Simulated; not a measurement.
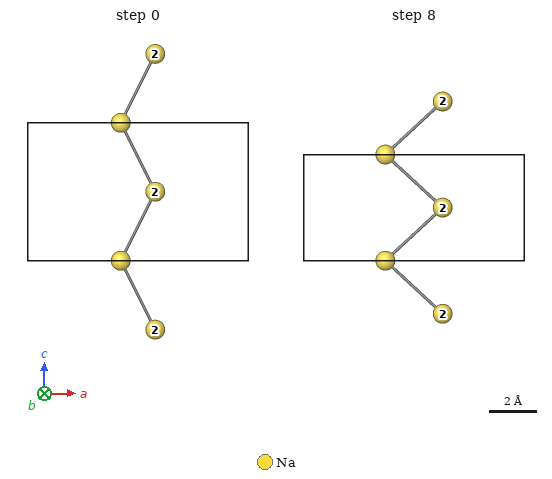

The structure of a wire of composition Na before (left) and after (right) a relaxation, at one scale.

A ball-and-stick model of the cell of the calculation, with the vacuum cut short, seen along the b axis.

Case: zigzag chain of atoms.

Theory: DFT r2SCAN, scalar-relativistic, plane waves, PAW.

Input file:
```yaml
crystal:
  lattice:
    - [10.5, 0.0, 0.0]
    - [0.0, 9.3, 0.0]
    - [0.0, 0.0, 5.9224372047]
  atoms:
    - { symbol: Na, position: [0.4294947952, 0.5, 0.0], spin: 0.5 }
    - { symbol: Na, position: [0.5705052048, 0.5, 0.5], spin: 0.5 }
basis:
  ecutwfc: 500
kpoints:
  mp_grid: { grid: [1, 1, 11] }
hamiltonian:
  xc: r2scan
scf:
  occupations: { method: gaussian, width: 0.05 }
output:
  forces: true
  stress: true
  eigenvalues: true
  populations: true
  write_density: true
  write_potential: true
  elf: true
  volumetric_format: npy
magnetization:
  spin_polarized: true
relax:
  adjacent_minimum: "off"
  f_tol: 0.01
  max_steps: 45
  cell: { fix: [a, b, alpha, beta, gamma], stress_tol: 0.03 }
```

Command:
```bash
dft run input.yaml --threads 2 --pin off --max-ram 5120MiB --backend cpu --events-out ev --progress --plain --runs-dir out
```

Summarise the run.

The largest moves relative to the structure's centre, 0.49 Å, are those of Na1 and Na2. Along the periodic axis the drawn cell goes c 5.922 → 4.559 Å (−23.0 %). Near-neighbour distances that change, for instance: Na1–Na2 3.311 → 3.355 Å. Among the angles between lasting bonds that change: Na2–Na1–Na2 126.9° → 85.6°. The energy falls by 0.124 eV per cell of the calculation in 7 accepted moves (8 points after the start). The largest force component goes from 0.11 to 0.00063 eV/Å. The SCF was repeated once at an unchanged geometry on a basis and grid sized afresh for the cell, which shifted the energy by 0.5 meV per cell of the calculation at most. The program noted that the starting moments weren't kept.

Limits of the set-up: the k-point mesh may be coarse for a cell with partly filled bands.

Time and hardware: the r2SCAN cell relaxation behind this (2 atoms in its input) took 4.1 min (wall time) on 2 threads of Arm Neoverse V2, with a peak memory of 1.7 GiB. The host was shared, and the program was a development build.
